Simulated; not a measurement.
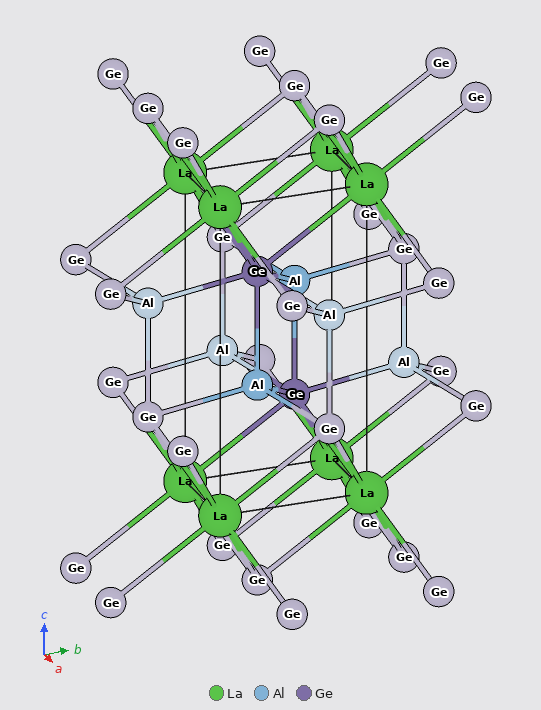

The image is a ball-and-stick drawing of a crystal, viewed slightly off an axis. Atoms at the boundary of the conventional unit cell (the box) are drawn once for each face, edge or corner they touch. Periodic images bonded to atoms of the box are shown as well, in fainter colours.

LaAl$_{2}$Ge$_{2}$, CaAl₂Si₂ type, space group P-3m1 (No. 164), a = 4.322 Å, b = 4.322 Å, c = 7.041 Å, α = 90.00°, β = 90.00°, γ = 120.00°. Starting structure: a structure as deposited in the Crystallography Open Database. Earlier steps of the study may have refined or changed the cell and positions. The program was used for an electronic-structure calculation on it.

This one geometry was computed with an electronic-structure code (DFT, plane waves, PAW) at four levels of theory: LDA, PBEsol, PBE with spin-orbit coupling and r2SCAN.

Which level gives the highest pressure at this volume, and what does that say about its equilibrium volume?

Highest: PBE with spin-orbit coupling (0.0 GPa), which points to the largest equilibrium volume. Lowest, with the smallest volume: LDA (-4.2 GPa). Levels within 0.5 GPa of each other can't be told apart.

How does the band gap change with the level of theory?

All levels give a metal.

Collect the results in a table.

| level | cutoff (eV) | k-mesh of the run's cell | gap (eV) | pressure (GPa) |
| --- | --- | --- | --- | --- |
| LDA | 420 | 8×8×4 | metal | -4.2 |
| PBEsol | 420 | 8×8×4 | metal | -2.5 |
| PBE with spin-orbit coupling | 420 | 8×8×4 | metal | 0.0 |
| r2SCAN | 500 | 8×8×4 | metal | -1.1 |

Gaps are taken on the k-mesh, the band path or extra points of each run.

Wall-clock times with 5 atoms in the input: PBEsol single point, 12 s; LDA single point, 13 s; r2SCAN single point, 27 s; PBE single point with spin-orbit coupling, 68 s. They ran on 4 threads of Intel Xeon at 2.5 GHz (Skylake/Cascade Lake). Launch command: `dft run input.yaml --threads 4 --pin off --max-ram 8192MiB --backend cpu --events-out ev --progress --plain --runs-dir out`. This isn't a like-for-like benchmark. The hosts were shared with other jobs. The program was a development build.
